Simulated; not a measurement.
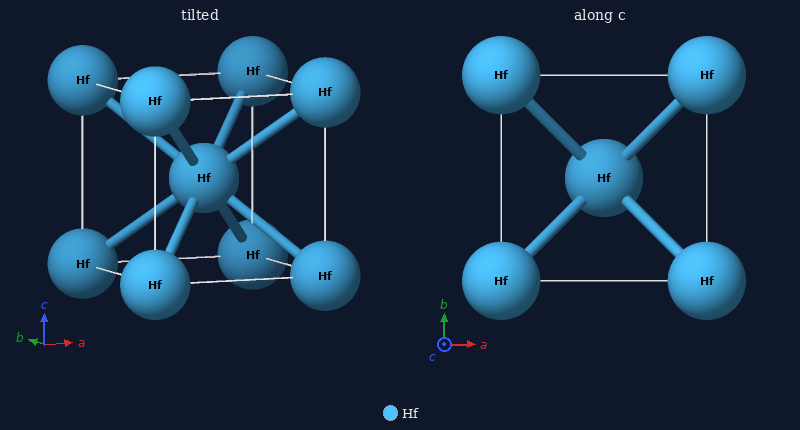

Drawn in the ball-and-stick manner and seen slightly off an axis and along the c axis. Thin lines show the conventional unit cell, with boundary atoms drawn in all their periodic places.

Hf, body-centred cubic (W type), space group Im-3m (No. 229), a = 3.545 Å, b = 3.545 Å, c = 3.545 Å, α = 90.00°, β = 90.00°, γ = 90.00°. It goes back to a structure as deposited in the Crystallography Open Database. Earlier steps of the study may have refined or changed the cell and positions. It was run through an electronic-structure code as a DFT input.

This one geometry was computed with an electronic-structure code (DFT, plane waves, PAW) at four levels of theory: r2SCAN, PBE, LDA and PBE with spin-orbit coupling.

### Which level gives the highest pressure at this volume, and what does that say about its equilibrium volume?

Highest: PBE (0.0 GPa) and PBE with spin-orbit coupling (-0.3 GPa), which points to the largest equilibrium volume. Lowest, with the smallest volume: LDA (-8.6 GPa). Levels within 0.5 GPa of each other can't be told apart.

### How does the band gap change with the level of theory?

All levels give a metal.

### Collect the results in a table.

| level | cutoff (eV) | k-mesh of the run's cell | gap (eV) | pressure (GPa) |
| --- | --- | --- | --- | --- |
| r2SCAN | 500 | 16×16×16 | metal | -0.6 |
| PBE | 420 | 16×16×16 | metal | 0.0 |
| LDA | 420 | 16×16×16 | metal | -8.6 |
| PBE with spin-orbit coupling | 420 | 16×16×16 | metal | -0.3 |

Gaps are taken on the k-mesh, the band path or extra points of each run.

Wall time of the runs: PBE single point, 16 s; LDA single point, 16 s; r2SCAN single point, 24 s; PBE single point with spin-orbit coupling, 35 s. They ran on one thread of Arm Neoverse V1. Launch command: `dft run input.yaml --threads 1 --pin off --max-ram 2560MiB --backend cpu --events-out ev --progress --plain --runs-dir out`. The times give a sense of scale, and aren't a controlled comparison. The hosts were shared, and the program was a development build.
